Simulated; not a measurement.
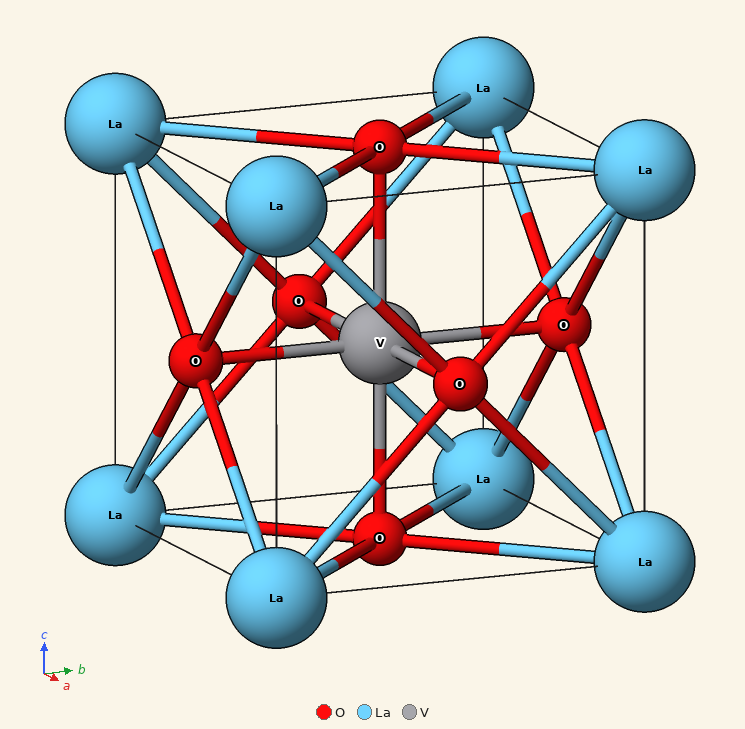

An orthographic ball-and-stick view of the structure, slightly off an axis. Lines trace the edges of the conventional unit cell. Cell: a = 3.86 Å, b = 3.86 Å, c = 3.86 Å, α = 90.00°, β = 90.00°, γ = 90.00°.

Where the cell comes from: a structure as deposited in the Crystallography Open Database, scaled to 96.5 % of the listed volume. No relaxation was applied. The program was used for an electronic-structure calculation on it.

Q: What can be read from this drawing?

A: Its composition is LaVO$_{3}$. Symmetry: Pm-3m (No. 221), primitive cubic lattice. Among the common structure types it is cubic perovskite. The cell comprises 1 formula unit: 1 La, 1 V, 3 O. The O atoms are each bonded to four La and two V in a distorted octahedral arrangement (about 2.7 Å to La, 1.9 Å to V). Each La has twelve O in a cuboctahedral arrangement at about 2.7 Å. V bonds to six O in an octahedral arrangement at about 1.9 Å. The bonds build a three-dimensional framework.

Setup: DFT, PAW plane waves, PBE; a 420 eV plane-wave basis, k-points about 0.29 Å⁻¹ apart, Fermi-Dirac smearing of 0.1 eV, collinear spins.

Q: Which atoms carry magnetic moments in this run, and how do they order?

A: The state reached is antiferromagnetic. Sizes: V 1.1 μB; net moment 0.0 μB in the run's cell of 10 atoms.

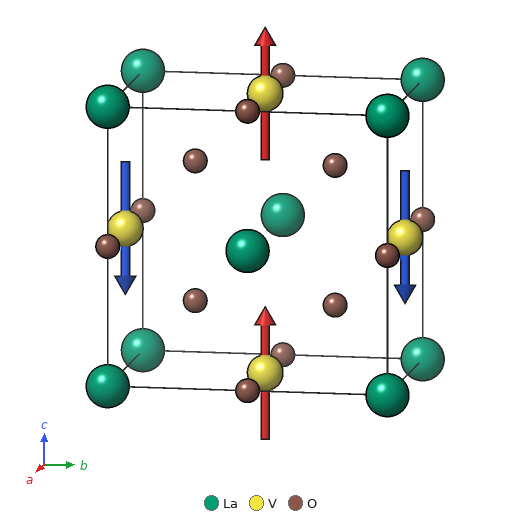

Site moments above 0.25 μB as arrows, small induced ones on non-metal atoms left out (red along the largest or up, blue against, purple across). The run's cell of 10 atoms is drawn in a reduced setting, so axes and origin can differ from the first picture.

Q: How large a gap does the method give, if there is one?

A: No gap: in this calculation bands cross the Fermi level.

Q: What net charge does each kind of atom have (Bader)?

A: La +2.02 e; V +1.86 e; O -1.29 e.

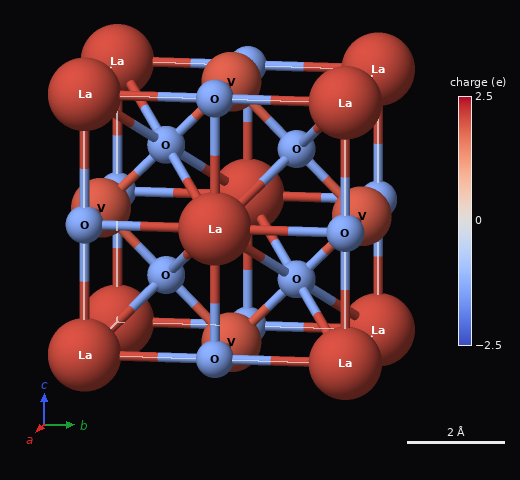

The atoms coloured by those charges. The run's cell of 10 atoms is drawn in a reduced setting, so axes and origin can differ from the first picture.

Q: Can this geometry be taken as optimised?

A: No. All forces vanish to within 0.01 eV/Å. The pressure is 6.2 GPa, so the cell would expand.

Run time: the run behind this (10 atoms in its input) needed 1.8 min of wall time on 2 threads (processor not recorded). The program was a development build.
